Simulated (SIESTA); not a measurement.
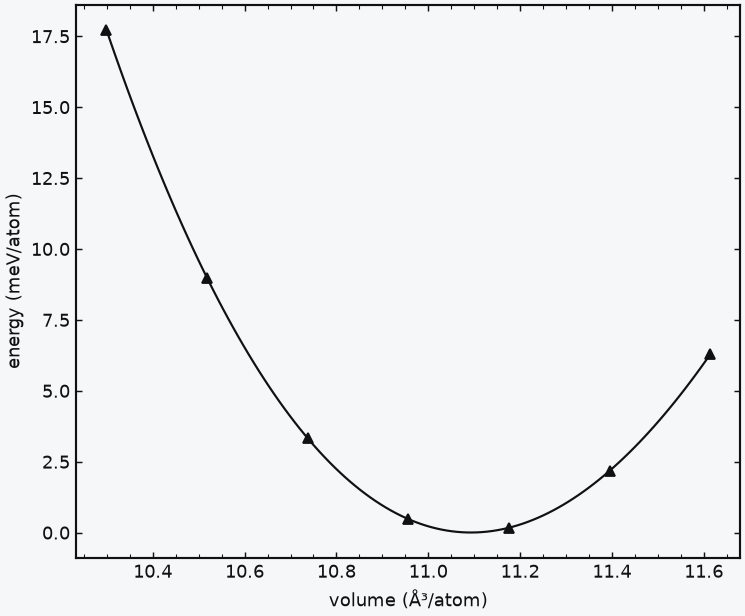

The figure shows the energy against volume.

Calculation (SIESTA 5.4.2): DFT in numerical atomic orbitals with pseudopotentials, no spin polarisation; energies at scaled volumes of the given cell, shape and fractions fixed, counted from the fit's minimum, third-order Birch-Murnaghan fit. Level: PBEsol.

**For which of these solids was it computed?**
A. WC, Fm-3m (No. 225)
B. MgS, Fm-3m (No. 225)
C. CaH₂O₂, P-3m1 (No. 164)

C, CaH₂O₂: energy from 0.17 meV/atom to 17.73 meV/atom, V0 11.09 Å³/atom, B0 88.6 GPa. The others give: WC, energy from 0.03 meV/atom to 45.57 meV/atom, V0 10.53 Å³/atom, B0 366 GPa; MgS, energy from 0.09 meV/atom to 26.94 meV/atom, V0 17.88 Å³/atom, B0 76.2 GPa.

For CaH₂O₂, limits of the calculation: mulliken charges of long orbitals; the atomic fractions, and in a volume scan the shape, are frozen while scaling, which makes layered, chain and framework solids too stiff.

For MgS, limits of the calculation: mulliken charges of long orbitals.

For WC, limits of the calculation: mulliken charges of long orbitals; short basis over semicore shells.

Cost: 3 timed runs behind this (PBEsol equation of state; inputs of 2 to 5 atoms) needed 2.5 to 8.4 min of wall time each, on one thread of various Arm Neoverse and Intel Xeon processors. The hosts were shared, so the times are rough.
